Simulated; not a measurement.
System: cubic perovskite-type BaZrO3, space group Pm-3m, 5 atoms in the cell.

```cif
data_structure
_symmetry_space_group_name_H-M 'Pm-3m'
_symmetry_Int_Tables_number 221
_cell_length_a 4.1913
_cell_length_b 4.1913
_cell_length_c 4.1913
_cell_angle_alpha 90.000
_cell_angle_beta 90.000
_cell_angle_gamma 90.000
_cell_volume 73.63
loop_
_atom_site_label
_atom_site_type_symbol
_atom_site_symmetry_multiplicity
_atom_site_Wyckoff_symbol
_atom_site_fract_x
_atom_site_fract_y
_atom_site_fract_z
_atom_site_occupancy
Ba1 Ba 1 a 0.00000 0.00000 0.00000 1
Zr1 Zr 1 b 0.50000 0.50000 0.50000 1
O1 O 3 c 0.50000 0.50000 0.00000 1
```

Level of theory: PBE, built-in PAW, spin-orbit coupling, no magnetisation, 5×5×5 k mesh, 420 eV cutoff.

What will the band structure look like? The path is Γ–X–M–Γ–R–X|M–R.

A wide-gap semiconductor or insulator. The gap along this path is 3.21 eV and indirect, from the valence-band top at R to the conduction-band bottom at Γ; the smallest direct gap is 3.37 eV, at Γ. At M the top valence band lies only 0.05 eV lower. The direct gaps are 3.98 eV at X, 5.73 eV at M and 3.37 eV at Γ.

LDA, GGA and most meta-GGA functionals understate gaps. The cell is at 4 GPa in this functional.

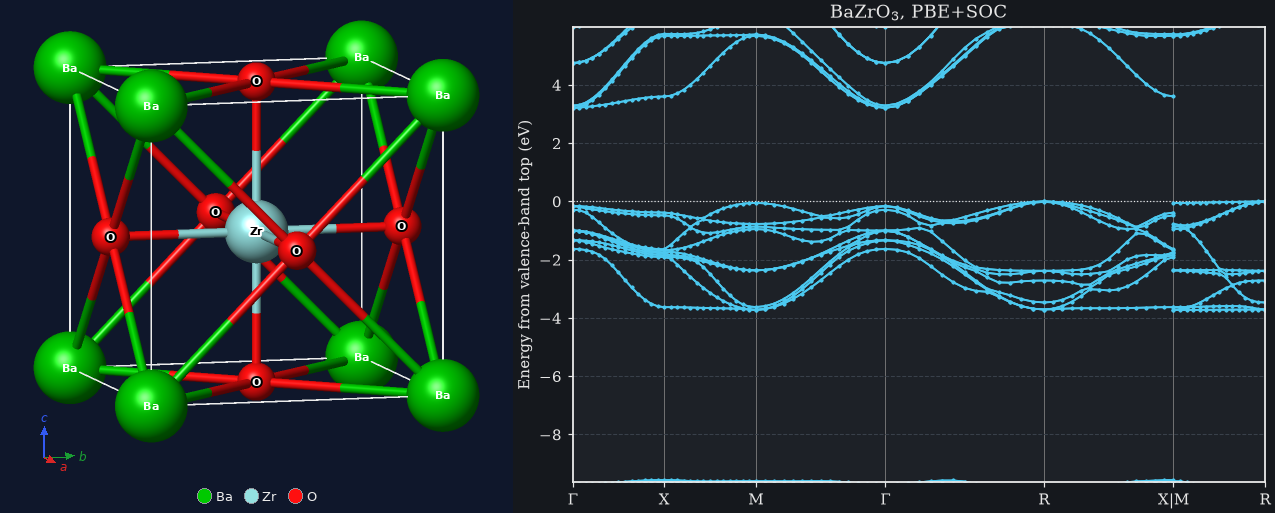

Band structure, beside the structure. Energies are counted from the top of the valence band.

The PBE band structure with spin-orbit coupling behind this (5 atoms in its input) needed 26 s of wall time on 2 threads of AMD EPYC 9R14 (Zen 4), with a peak memory of 0.75 GiB. The command was `dft run input.yaml --threads 2 --pin off --max-ram 5632MiB --backend cpu --events-out ev --progress --plain --runs-dir out`. The host was shared with other jobs. The program was a development build.
